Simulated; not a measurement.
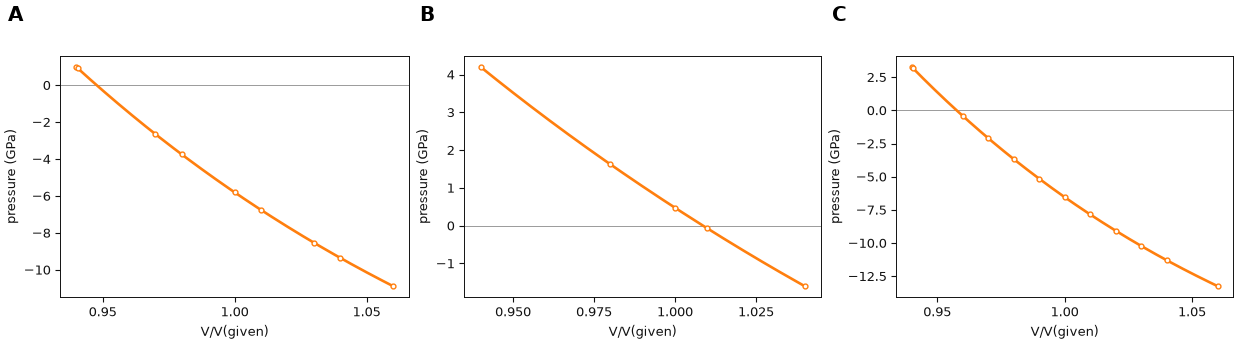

Each panel shows the pressure against V/V(given) for one of these solids: Cu, Fm-3m (No. 225), 11.8 Å³/atom; Sc, Fm-3m (No. 225), 23.4 Å³/atom; Ti, P6_3/mmc (No. 194), 17.7 Å³/atom.

Calculation: periodic Kohn-Sham DFT of a crystal at fixed atoms, scaled to the stated factor times the given cell; pressure positive in compression, energy less spherical unpolarised free atoms. Level: PBEsol.

Q: Which panel belongs to which solid?

A: A is Ti (pressure from −10.9 GPa to 1.0 GPa); B is Sc (pressure from −1.599 GPa to 4.201 GPa); C is Cu (pressure from −13.2 GPa to 3.3 GPa).

For Cu, limits of the calculation: PAW files made with PBE.

For Sc, limits of the calculation: PAW files made with PBE.

For Ti, limits of the calculation: PAW files made with PBE; no gap: field gradients move with the k mesh; the atomic fractions, and in a volume scan the shape, are frozen while scaling, which makes layered, chain and framework solids too stiff.

Run times: 26 timed runs behind this took 1.1 to 13 s of wall time each (median 3.6 s), on one thread of Arm Neoverse V1 or Intel Xeon 6975P-C (Granite Rapids). The hosts were shared, so the times are rough. The program was a development build.
